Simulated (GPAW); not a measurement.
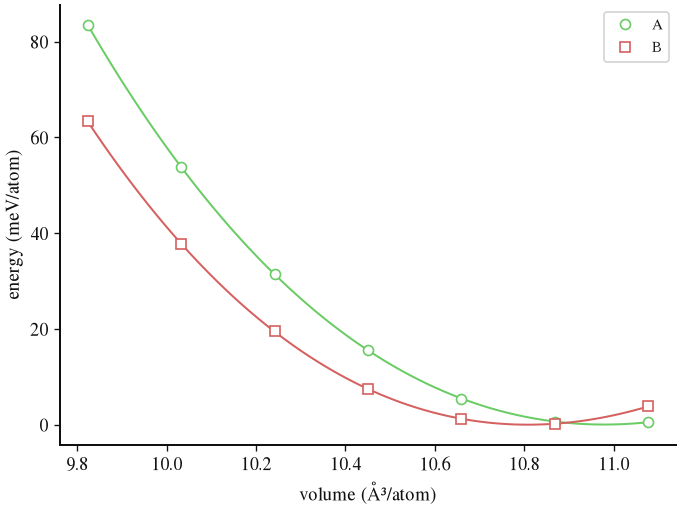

The figure compares two calculations of the energy against volume, each curve from its own zero. The first is for AlN, space group P6_3mc (No. 186).

The cell holds 4 atoms.

How it was computed, with GPAW 26.7.0: PAW DFT in plane waves, on a grid or in atomic orbitals, no spin polarisation; energies at scaled volumes of the given cell, shape and fractions fixed, counted from the fit's minimum, third-order Birch-Murnaghan fit. Level: vdW-DF2.

- k mesh: 7×7×4
- occupations: Fermi–Dirac
- smearing width: 0.05 eV
- potentials: GPAW PAW data sets (gpaw data 1.2.1)
- wave cutoff: 800 eV
- program settings: basis pw

In the second, the level changes from vdW-DF2 to optPBE-vdW.

**Which of A and B is the second calculation, and what did the change do?**

B. The equilibrium volume falls from 10.98 to 10.81 Å³/atom (−1.5 %) and the bulk modulus rises from 178 to 190 GPa (+6.7 %).

For both, limits of the calculation: the atomic fractions, and in a volume scan the shape, are frozen while scaling, which makes layered, chain and framework solids too stiff.

V0 and the bulk modulus come from third-order Birch–Murnaghan fits.

Wall times with 4 atoms in the input: optPBE-vdW equation of state, 92 s; vdW-DF2 equation of state, 94 s. They ran on one thread of AMD EPYC 9R14 (Zen 4). The times give a sense of scale, and aren't a controlled comparison. The hosts were shared with other jobs, which can slow a run.
